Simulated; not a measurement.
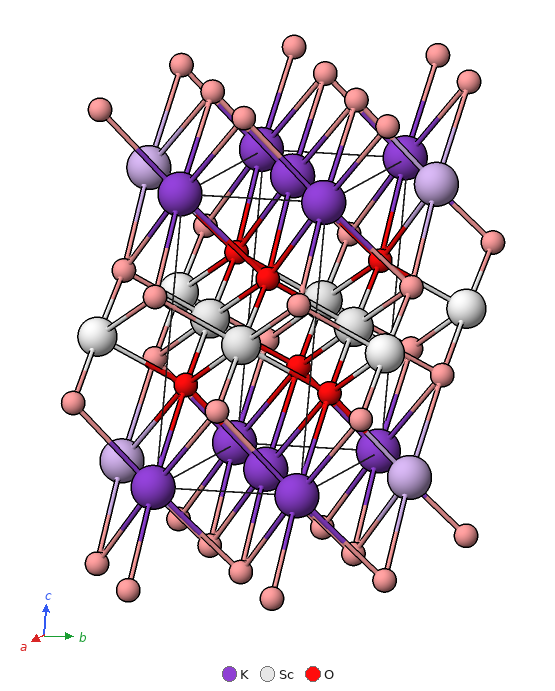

Drawn in the ball-and-stick manner and seen slightly off an axis. The edges of the conventional unit cell are marked. Bonded neighbours in the next cells are drawn too, in fainter colours.

Bond cut-offs: K–O up to 3.23 Å, O–Sc up to 2.63 Å (cut-off distances).

Q: Formula?

A: KScO2. The cell holds 2 K, 2 Sc, 4 O, counting shared atoms by their share.

Q: What lattice type does the structure have?

A: Base-centred monoclinic.

Q: Name the space group.

A: C2 (No. 5), with K on 2a, Sc on 2b and O on 4c.

Q: Which atoms are bonded to K?

A: Six O.

Q: What is O bonded to?

A: Three K and three Sc in a distorted octahedral arrangement.

Q: How far does the bonding extend?

A: With all bonds counted the structure is a three-dimensional framework. Leaving out the bonds to K, what remains is ScO2 layers parallel to (001).

Its origin is a structure listed in the Materials Project. The cell was then strained or its atoms displaced on purpose. It was run through an electronic-structure code as a DFT input.

At this level of theory the cell isn't at rest (force components up to 0.8 eV/Å), so its distances can differ from those at equilibrium, the more so the softer the solid.

Run time: the PBE single point behind this (4 atoms in its input) took 15 s of wall time on one thread (processor not recorded). The program was a development build.
